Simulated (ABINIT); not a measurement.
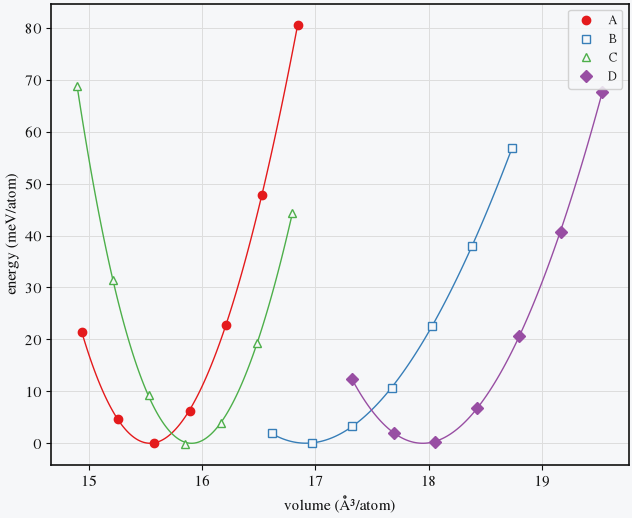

The figure shows the energy against volume, with one curve for each element, for Mo, Nb, Ti and W (all in space group Im-3m (No. 229)). The labels are replaced by letters.

Method: plane-wave DFT, no spin polarisation; energies at scaled volumes of the given cell, shape and fractions fixed, counted from the fit's minimum, third-order Birch-Murnaghan fit (ABINIT 10.8.3). Level: PW91 with D4.

```json
{"setting": "occupations", "value": "Fermi–Dirac"}
{"setting": "smearing width", "value": "0.05 eV"}
{"setting": "potentials", "value": "JTH PAW PBE v2.0"}
```

Q: Which letter stands for which compound?

A: A: Mo; B: Ti; C: W; D: Nb.

Caveats: pressures at fixed basis lie under the slope of the energies; the cutoff is too low for a sound stress, which is left out (W).

Run times: 4 timed runs behind this (PW91+D4 equation of state) needed 60 to 89 s of wall time each, on one thread of Arm Neoverse V1. The hosts were shared with other jobs.
